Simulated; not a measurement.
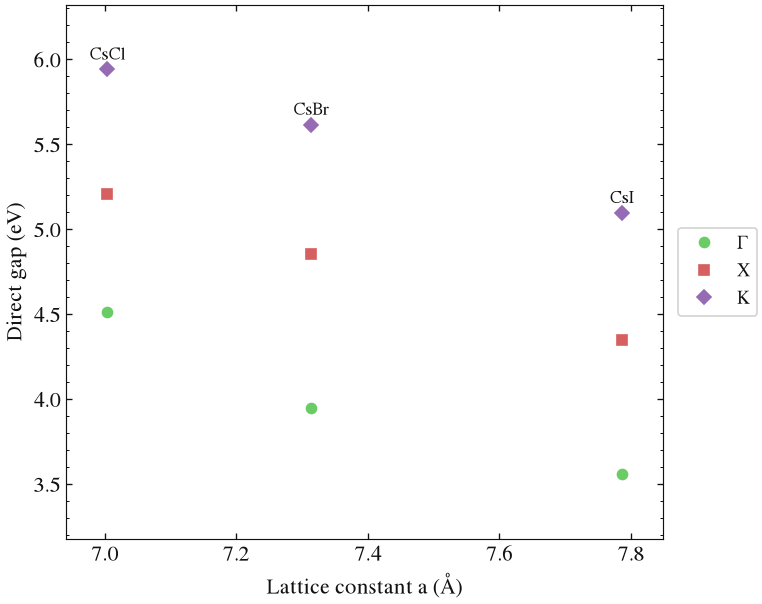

Direct gap at each named k point, for three rocksalt crystals against the lattice constant, each in a cell relaxed with r2SCAN. All by the program with LDA, without spin-orbit coupling, no moments; potentials: built-in PAW set.

### How does the value at Γ change from Cl to I?

CsCl 4.51, CsBr 3.95 and CsI 3.56 eV: it falls at each step to the heavier element.

```csv
compound,a (Å),k mesh,Γ (eV),X (eV),K (eV)
CsCl,7.004,6×6×6,4.51,5.21,5.94
CsBr,7.314,6×6×6,3.95,4.85,5.61
CsI,7.786,6×6×6,3.56,4.34,5.09
```

The PAW data sets were made with another functional. LDA, GGA and most meta-GGA functionals understate gaps. Spin-orbit coupling is left out, which matters for Cs, I and Br. The usual form of CsCl is CsCl-type. The usual form of CsBr is CsCl-type. The usual form of CsI is CsCl-type.

Cost: 3 timed runs behind this (LDA single point; inputs of 2 atoms) took 0.95 to 1.9 s of wall time each, on 2 threads of Arm Neoverse V1 (where recorded). Some hosts were shared, so the times are rough. The program was a development build.
